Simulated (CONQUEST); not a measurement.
Single-point calculation, with input and output: SrBrF

SrBrF (6 atoms in the cell), computed with Kohn-Sham DFT of a periodic cell, PBEsol, PseudoDojo NC PBEsol, no spin polarisation (CONQUEST 1.3).

The structure derives from a Materials Project entry.

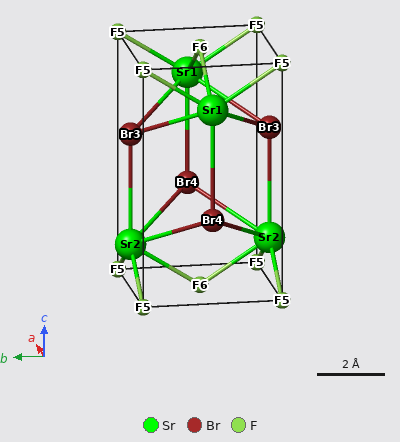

*The input geometry (ball-and-stick view of the cell of the calculation, seen at an oblique angle; atoms are numbered from 1 in the order of the input).*

Input:
```
IO.Title SrBrF
IO.Coordinates coords.dat
IO.FractionalAtomicCoords T
IO.Iprint 2
IO.Iprint_init 1
General.NumberOfSpecies 3
General.PseudopotentialType hamann
AtomMove.TypeOfRun static
AtomMove.FullStress T
Grid.GridCutoff 150
DM.SolutionMethod diagon
Diag.MPMesh T
Diag.GammaCentred T
Diag.MPMeshX 6
Diag.MPMeshY 6
Diag.MPMeshZ 4
Diag.kT 0.00183747
minE.SCTolerance 1e-6
SC.MaxIters 100
IO.AtomChargeOutput T
IO.DumpChargeDensity T
IO.DumpESPot T
%block ChemicalSpeciesLabel
1 87.620 Sr
2 79.900 Br
3 19.000 F
%endblock
```

Run on 1 thread of Intel Xeon (Granite Rapids), 32 GiB of memory available, shared host.

Run as:
```bash
OMP_NUM_THREADS=1 Conquest
```

Log:
```
Simulation cell dimensions:     7.9821 a0 x     7.9821 a0 x    13.9492 a0

      Atomic coordinates (a0)
         Atom         X         Y         Z  Species
            1    0.0000    3.9910   11.3700        1
            2    3.9910    0.0000    2.5792        1
            3    3.9910    0.0000    9.0524        2
            4    0.0000    3.9910    4.8968        2
            5    0.0000    0.0000    0.0000        3
            6    3.9910    3.9910    0.0000        3

         Monkhorst-Pack mesh:   6 x   6 x   4 gamma-centred
        This calculation includes non-local pseudopotentials,
         with a maximum core radius of     10.09830799

    Job title: SrBrF
    Job to be run: static calculation

    Ground state search:
      Support functions represented with PAO basis
      1:1 PAO to SF mapping
      Non-spin-polarised electrons
      Solving for the K matrix using diagonalisation
      Using Fermi-Dirac smearing

    Integration grid size:     48 x   48 x   80

    Integration grid spacing:  0.166 a0 x 0.166 a0 x 0.174 a0

    Number of species:  3
    --------------------------------------------------------
    |   #  mass (au)  Charge (e)  SF Rad (a0)  NSF  Label  |
    --------------------------------------------------------
    |   1     87.620      10.000       10.288   14  Sr     |
    |   2     79.900       7.000        6.103   13  Br     |
    |   3     19.000       7.000        4.708   13  F      |
    --------------------------------------------------------
          SCF tolerance:                 0.00000100
          SCF iterations:               100

    LibXC version:  6. 2. 2
    Using the GGA functional Perdew, Burke & Ernzerhof SOL
    Using the GGA functional Perdew, Burke & Ernzerhof SOL

           radial cut-off to be used is taken to be max PAO cut-off radius for this species:   10.098308

           greatest ang. mom. for making density from PAOs:  2

           radial cut-off to be used is taken to be max PAO cut-off radius for this species:    5.896272

           greatest ang. mom. for making density from PAOs:  2

           radial cut-off to be used is taken to be max PAO cut-off radius for this species:    4.420713

           greatest ang. mom. for making density from PAOs:  2
    Minimum blocs/proc is     2880. Maximum blocs/proc is     2880
    set_atom_dens: In set_atomic_density, electrons :      48.000000000000
 matrix_size & matrix_size_padH =           80          80

    Screened ion int: energy:    -109.981432901600 Ha

    new_SC_potl: Starting.  Tolerance:  0.10000E-05

    PulayMixSC: Starting Pulay mixing, A_up =  0.500 A_dn =  0.500
    PulayMixSC: Spin non-polarised calculation.
          Harris-Foulkes Energy            :      -149.471237651243683 Ha
          (TS=0 as O(N) or entropic contribution is negligible)
          DFT Total Energy                 :      -149.357792526408929 Ha
          Total number of electrons        :        47.999999999996284
    PulayMixSC: Pulay iteration     1 residual:              0.31326E-02
          Harris-Foulkes Energy            :      -149.438996202182437 Ha
          (TS=0 as O(N) or entropic contribution is negligible)
          DFT Total Energy                 :      -149.410855039546107 Ha
          Total number of electrons        :        48.000008045800286
    PulayMixSC: Pulay iteration     2 residual:              0.23286E-02
          Harris-Foulkes Energy            :      -149.430354550197364 Ha
          (TS=0 as O(N) or entropic contribution is negligible)
          DFT Total Energy                 :      -149.430377404561142 Ha
          Total number of electrons        :        48.000007525854848
    PulayMixSC: Pulay iteration     3 residual:              0.66095E-03
          Harris-Foulkes Energy            :      -149.430642346405136 Ha
          (TS=0 as O(N) or entropic contribution is negligible)
          DFT Total Energy                 :      -149.430228138770872 Ha
          Total number of electrons        :        48.000009946062150
    PulayMixSC: Pulay iteration     4 residual:              0.17787E-03
          Harris-Foulkes Energy            :      -149.430511469606444 Ha
          (TS=0 as O(N) or entropic contribution is negligible)
          DFT Total Energy                 :      -149.430506922650807 Ha
          Total number of electrons        :        48.000010028762922
    PulayMixSC: Pulay iteration     5 residual:              0.22775E-04
          Harris-Foulkes Energy            :      -149.430509942403376 Ha
          (TS=0 as O(N) or entropic contribution is negligible)
          DFT Total Energy                 :      -149.430508116817748 Ha
          Total number of electrons        :        48.000010178193335
    PulayMixSC: Pulay iteration     6 residual:              0.15028E-04
          Harris-Foulkes Energy            :      -149.430509392757386 Ha
          (TS=0 as O(N) or entropic contribution is negligible)
          DFT Total Energy                 :      -149.430509382207617 Ha
          Total number of electrons        :        48.000010244548683
    PulayMixSC: Pulay iteration     7 residual:              0.13589E-05
          Harris-Foulkes Energy            :      -149.430509390199802 Ha
          (TS=0 as O(N) or entropic contribution is negligible)
          DFT Total Energy                 :      -149.430509390065367 Ha
          Total number of electrons        :        48.000010262238369
    PulayMixSC: Pulay iteration     8 residual:              0.31516E-06
    PulayMixSC: Reached SCF tolerance of  0.31516E-06 after      8 iterations
      | Number of electrons      =        48.000010
      |* band energy as 2Tr[K.H] =       -32.363351110104858 Ha
      |  screened ion-ion energy =      -109.981432901600002 Ha
      |  Ha correction           =        -1.305048610373858 Ha
      |  XC correction           =        -5.780677098126230 Ha
      |* Harris-Foulkes energy   =      -149.430509390199802 Ha
      |* DFT total energy        =      -149.430509390065367 Ha
      |  estimated accuracy      =        -0.000000000134435 Ha

    force: Forces on atoms (Ha/a0)
    force:  Atom   X              Y              Z
    force:     1   0.0000000000  -0.0000000000   0.0023194126
    force:     2  -0.0000000000   0.0000000000  -0.0023194126
    force:     3  -0.0000000000   0.0000000000  -0.0014725532
    force:     4  -0.0000000000  -0.0000000000   0.0014725532
    force:     5   0.0000000000  -0.0000000000  -0.0000000000
    force:     6  -0.0000000000   0.0000000000   0.0000000000

    force: Maximum force :        0.00231941(Ha/a0) on atom         1 in z direction
    force: Force Residual:        0.00158620 Ha/a0
    force: Total stress:          1.46605104     0.00000000     0.00000000 GPa
                             0.00000000     1.46605104     0.00000000
                             0.00000000     0.00000000     1.55569671
    force: Average pressure:     -1.49593293 GPa

    force: Finished force
    get_E_and_F: Change in energy during last step of electronic optimisation:  0.25576E-08

    BIBLIOGRAPHY: Please consider citing the following references in the conquest.bib file

    CONQUEST:         Bowler2002pt, Miyazaki2004, Nakata2020
    Basis:            Bowler2019
    DM:               Bowler:2006xr
    Pseudopotentials: Hamann2013, Bowler2019
    XC references from LibXC:
```

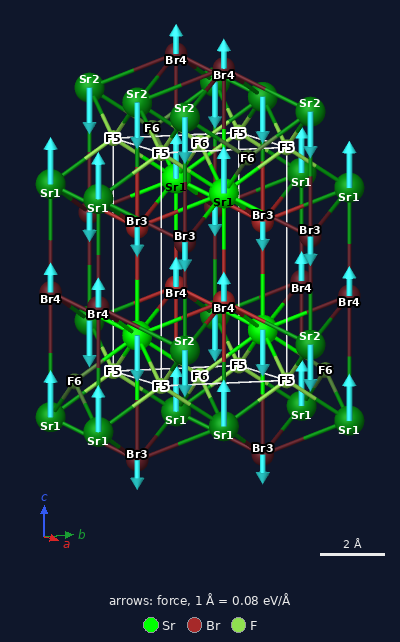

*Forces on the atoms as teal arrows (ball-and-stick view of the cell of the calculation, seen slightly off an axis; neighbours outside the cell are drawn fainter; atoms are numbered from 1 in the order of the input).*

The largest act on Sr1, Sr2 (0.12 eV/Å); Br3, Br4 (0.08 eV/Å). The geometry is not a stationary point of this energy.

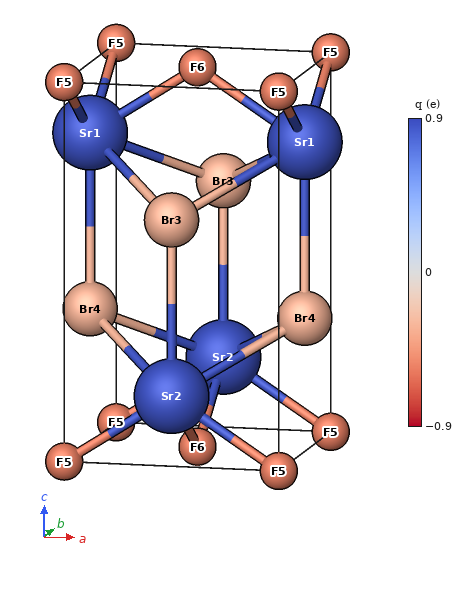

*Mulliken charges, as the colour of each atom (ball-and-stick view of the cell of the calculation, seen slightly off an axis; atoms are numbered from 1 in the order of the input).*

By element: Sr +0.86, Br −0.31 and F −0.55 e.

Results in brief:

- outcome: converged
- space group (tolerance 0.01 Å): P4/nmm (129)
- electrons treated: 48
- free energy: −4066.2113 eV
- Fermi energy: −5.057 eV
- gap on the k-point mesh: 5.11 eV
- pressure: −1.50 GPa
- largest force (length of the vector): 0.119 eV/Å
- wall time: 1.7 min
- peak memory: 1.3 GiB
